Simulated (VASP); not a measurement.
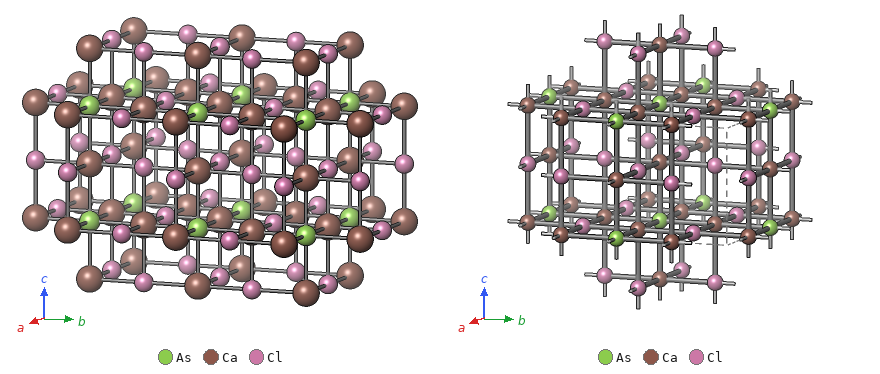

Left: the structure. Right: its underlying net. Nodes are coloured by element. Short stubs are edges that leave the cut-out.

Ca₃AsCl₃ (space group Pm-3m, No. 221): a cell listed in the Materials Project, as set up for an electronic-structure calculation.

Bonds are taken as As–Ca below 3.2 Å and Ca–Cl below 3.2 Å; no other contact counts. The graph is simplified in the usual way: terminal and isolated atoms are pruned, two-connected atoms become edges.

The result is a trinodal (4,6,6)-connected, three-periodic net: Cl is a 4-connected node; Ca is a 6-connected node; As is a 6-connected node, in the ratio 3:3:1. It is a single net, without interpenetration.

```tsv
node	links	point symbol	coordination sequence
Cl	4	4⁴·6²	4 16 28 66 76 146 148 258 244 402
Ca	6	4⁸·6⁷	6 14 38 50 102 110 198 194 326 302
As	6	4¹²·6³	6 18 30 66 78 146 150 258 246 402
```

The PBE single point behind this (7 atoms in its input) took 40 s (wall time) on one MPI rank of Intel Xeon 6975P-C (Granite Rapids). The command was `mpirun -np 1 vasp_std > vasp.out`. The host was shared, so the time is rough.
